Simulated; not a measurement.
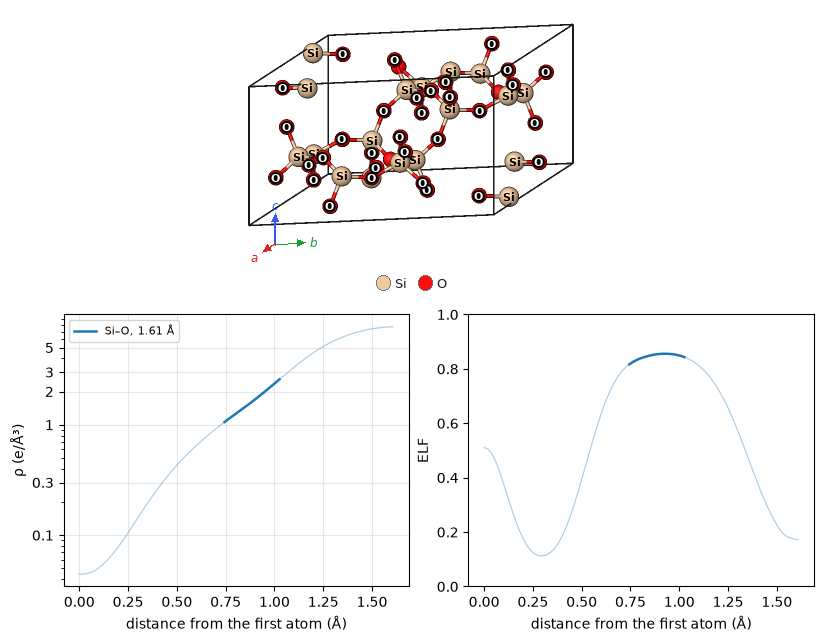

Figure. SiO2. Valence electron density and electron localisation function along straight lines between neighbouring atoms. Thin, pale parts lie inside the atomic spheres. The structure is drawn too.

Space group R-3; a cell that goes back to a database of computed crystals (as listed there, or changed since), not necessarily the ambient phase.

All numbers below come from an electronic-structure code, DFT r2SCAN, scalar-relativistic, plane waves, PAW.

The density is the valence pseudo-density of a PAW calculation; it isn't the true density close to the nuclei.

**What can be read from the curves?**

Si–O (1.61 Å): ρ at the midpoint is about 1.3 e/Å³; the ELF peaks at about 0.85 between the atoms: a short, strongly polar bond.

Run time: a run of the r2SCAN relaxation behind this (18 atoms in its input) needed 60 s (wall time) on 4 threads of Intel Xeon 6975P-C (Granite Rapids), with a peak memory of 2.5 GiB. The host was shared with other jobs. The program was a development build.
